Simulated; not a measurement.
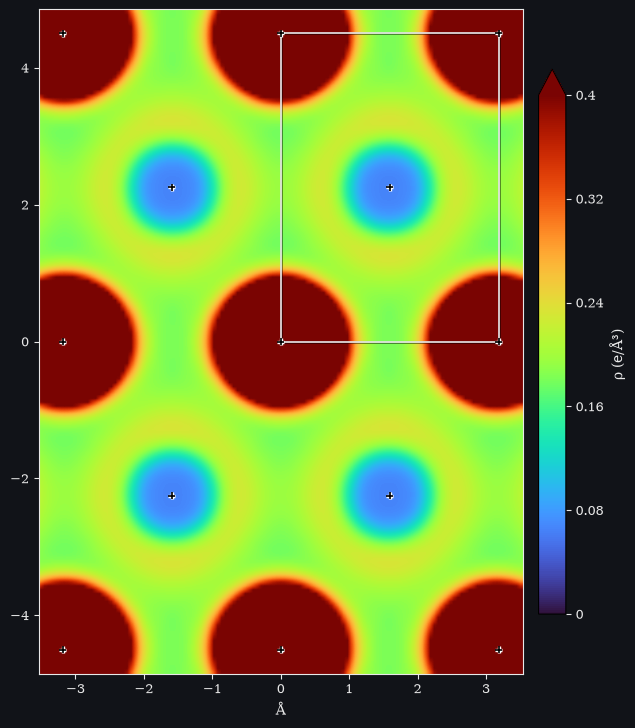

The valence electron density on a plane through atoms (crosses mark nuclei in the plane).

Computed with DFT PBE, scalar-relativistic, plane waves, PAW.

Candidates:
A. BN, a = 3.62 Å, b = 3.62 Å, c = 3.62 Å, α = 90.00°, β = 90.00°, γ = 90.00°. Space group F-43m; a cell that goes back to a database of computed crystals (as listed there, or changed since), not necessarily the ambient phase.
B. HfS (slab), a = 3.45 Å, b = 5.89 Å, c = 25.20 Å, α = 90.00°, β = 90.00°, γ = 90.00°. Not relaxed (largest force 1.3 eV/Å).
C. TiAl (interface cell), a = 3.19 Å, b = 4.51 Å, c = 18.30 Å, α = 90.00°, β = 90.00°, γ = 90.00°. Computed without spin polarisation.

**Which system is this?**

Candidate C: TiAl on the (001) plane of the calculation cell, which holds Ti and Al. Ti–Al (2.76 Å): ρ is about 0.2 e/Å³ halfway.

Cost: 3 timed runs behind this (inputs of 2 to 16 atoms) took 5 s to 2.4 min of wall time each, on 1 to 2 threads of Arm Neoverse V1 or Intel Xeon 6975P-C (Granite Rapids). The hosts were shared with other jobs. The program was a development build.
